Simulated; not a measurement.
System: zincblende AlAs, space group F-43m (No. 216), 2 atoms in the primitive cell, relaxed with r2SCAN; cubic a = 5.678 Å. Starting point: PBE, built-in PAW set, no spin polarisation, no spin-orbit coupling, 4×4×4 k mesh, 420 eV cutoff, fixed occupations. Many-body step: G0W0 with empty bands 74, screening cutoff 80 eV and frequency treatment contour deformation.

In PBE the smallest gap over these k points is 1.44 eV, with direct gaps of 1.98 eV at Γ, 2.92 eV at L and 3.59 eV at X.

> What does G0W0 give?

Over the k points that were corrected, the smallest gap goes from 1.44 eV in PBE (Γ to X) to 1.92 eV in G0W0 (Γ to X), a change of +0.48 eV (+33 %). Counted from the valence top, the lowest empty level moves by +0.96 eV at Γ, +0.76 eV at L and +0.48 eV at X; over the 6 points that were corrected the shifts run from +0.48 to +0.96 eV: a spread of 0.48 eV on a mean of 0.69 eV, so one scissor shift doesn't describe this level. Only two empty levels a point were corrected, so a higher one could drop under them. The top filled level also moves against the valence top, by −0.14 eV at X. Down to 2.7 eV under the top, the filled levels drop by about 0.06 eV more for each eV of depth, so the valence band is stretched by about 6 %.

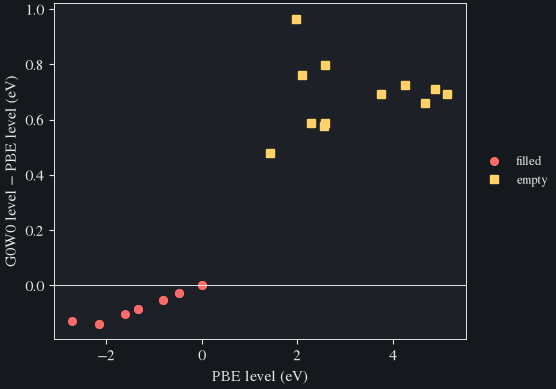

Change of each level from PBE to G0W0 against its PBE energy, both sets counted from their own valence top.

```csv
k point,PBE direct gap (eV),G0W0 direct gap (eV)
Γ,1.98,2.94
L,2.92,3.73
X,3.59,4.21
```

The k mesh is coarse (spacing up to 0.48 Å⁻¹), so the values aren't converged. Spin-orbit coupling is left out, which matters for As. Bands, cutoffs and mesh are finite, so these values aren't at the basis limit.

Timing: the run behind this (2 atoms in its input) took 3.2 s (wall time) on 4 threads of Arm Neoverse V1, with a peak memory of 0.36 GiB. Launch command: `dft run input.yaml --threads 4 --pin off --max-ram 5529MiB --backend cpu --events-out ev --progress --plain --runs-dir out`. The host was shared, and the program was a development build.
